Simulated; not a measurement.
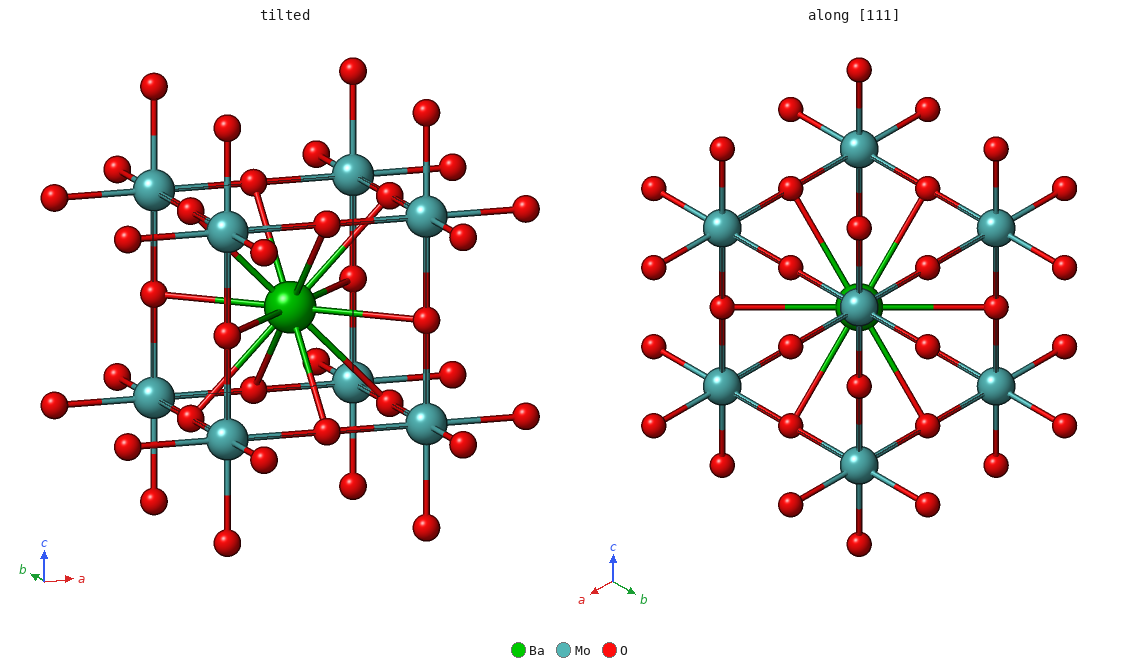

View slightly off an axis and along [111], drawn as a ball-and-stick model. One conventional unit cell is outlined, and atoms on its boundary appear in each equivalent place. Some atoms of the next cells are drawn as well. Cell: a = 4.060 Å, b = 4.060 Å, c = 4.060 Å, α = 90.00°, β = 90.00°, γ = 90.00°.

Give a description of the structure.

The formula is BaMoO3. The space group is Pm-3m (No. 221); the lattice is primitive cubic. Type of structure: cubic perovskite. With Z = 1, the cell contains 1 Ba, 1 Mo, 3 O. The coordination shell of Ba holds twelve O in a cuboctahedral arrangement at about 2.9 Å. About every Mo there are six O in an octahedral arrangement at about 2.0 Å. O is coordinated by four Ba and two Mo in a distorted octahedral arrangement (about 2.9 Å to Ba, 2.0 Å to Mo). The bonds build a three-dimensional framework.

The cell started as a structure listed in the Materials Project. Earlier steps of the study may have refined or changed the cell and positions. It went into a calculation with the program.

Run time: the PBE single point behind this (5 atoms in its input) took 81 s of wall time on one thread of Intel Xeon Platinum 8375C (Ice Lake). Launch command: `dft run input.yaml --threads 1 --pin off --max-ram 2560MiB --backend cpu --events-out ev --progress --plain --runs-dir out`. The host was shared, so the time is rough. The program was a development build.
